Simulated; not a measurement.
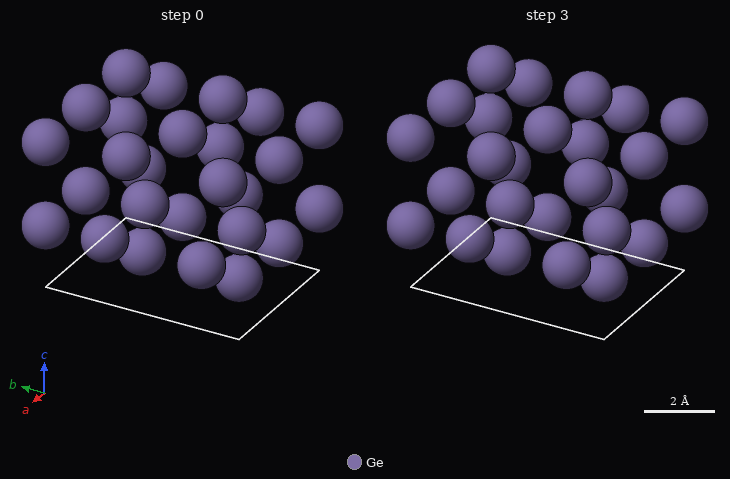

The structure of a slab of composition Ge (cut from the Fd-3m phase) before (left) and after (right) a constrained relaxation, at one scale.

The picture is a spheres-only view of the cell of the calculation, outlined in the plane, without the vacuum, seen from a free direction.

Case: clean slab, lower planes held. The slab is the (1 1 1) face of Ge. 8 atoms are held fixed.

All numbers below come from DFT PBE+D3(BJ), scalar-relativistic, plane waves, PAW. (plane-wave cutoff 420 eV; k-point mesh 3 × 3 × 1; occupations gaussian; smearing width 0.1 eV; no spin polarisation; dipole correction; atoms relaxed in a fixed cell; force threshold 0.03 eV/Å; at most 70 steps)

Question: Describe what moved and what it gained.

Answer: The largest moves, 0.12 Å, are those of Ge atoms. The cell stays as it was. Some distances before and after: Ge–Ge 2.468 → 2.592 Å, Ge–Ge 2.468 → 2.454 Å. The energy falls by 0.136 eV per cell of the calculation in 2 accepted moves (3 points after the start). Largest force component left free by the constraints: 0.62 eV/Å at the start, 0.013 eV/Å at the end. 1 step only repeated the SCF at the same geometry. The run took 44 s on 4 threads of Arm Neoverse V2 (shared host), peak memory 2.1 GiB.
